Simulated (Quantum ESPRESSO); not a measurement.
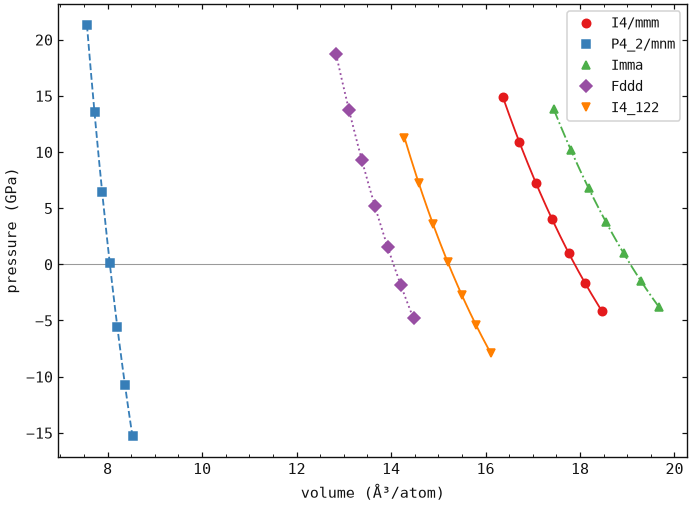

Plotted: pressure against volume, with one curve for each structure, for SiO₂.

How it was computed, with Quantum ESPRESSO 7.5: plane-wave DFT, no spin polarisation; energies at scaled volumes of the given cell, shape and fractions fixed, counted from the fit's minimum, third-order Birch-Murnaghan fit. Level: PBE.

| setting | value |
| --- | --- |
| occupations | Fermi–Dirac |
| smearing width | 0.05 eV |

Settings that differ: I4/mmm: density cutoff 5990 eV, wave cutoff 748 eV, k mesh 6×6×6, potentials SSSP-1.3-efficiency-PBE; P4_2/mnm: density cutoff 5990 eV, wave cutoff 748 eV, k mesh 6×6×10, potentials SSSP-1.3-efficiency-PBE; Imma: density cutoff 5990 eV, wave cutoff 748 eV, k mesh 6×6×6, potentials SSSP-1.3-efficiency-PBE; Fddd: density cutoff 4900 eV, wave cutoff 612 eV, k mesh 6×6×6, potentials GBRV-1.5-PBE; I4_122: density cutoff 5990 eV, wave cutoff 748 eV, k mesh 7×7×7, potentials SSSP-1.3-efficiency-PBE.

> Order the curves by fitted equilibrium volume, smallest first.

P4_2/mnm 8.057, Fddd 14.059, I4_122 15.235, I4/mmm 17.906, Imma 19.086 Å³/atom.

> Order the curves by fitted bulk modulus, smallest first.

Imma 129.3, I4/mmm 139.7, I4_122 155.7, Fddd 172.3, P4_2/mnm 299.2 GPa.

> For I4/mmm: what does the pressure do across the range?

It falls from 14.90 GPa at volume 16.37 Å³/atom to −4.11 GPa at 18.46 Å³/atom, and changes sign near 17.89 Å³/atom.

> For P4_2/mnm: what does the pressure do across the range?

It falls from 21.34 GPa at volume 7.5618 Å³/atom to −15.32 GPa at 8.5271 Å³/atom, and changes sign near 8.05 Å³/atom.

> For Imma: how does the pressure vary with volume?

It falls from 13.85 GPa at volume 17.44 Å³/atom to −3.77 GPa at 19.67 Å³/atom, and changes sign near 19.07 Å³/atom.

Keep in mind: shape and atomic fractions are frozen while scaling, which makes layered, chain and framework solids too stiff.

Time and hardware: 5 timed runs behind this (PBE equation of state; inputs of 6 to 12 atoms) needed 9 to 36 min of wall time each (median 25 min), on 2 MPI ranks of AMD EPYC 7571 or Arm Neoverse V1. Launch command: `OMP_NUM_THREADS=1 mpirun -n 2 pw.x -nk 2 -in pw.in > pw.out`. The hosts were shared with other jobs, which can slow a run.
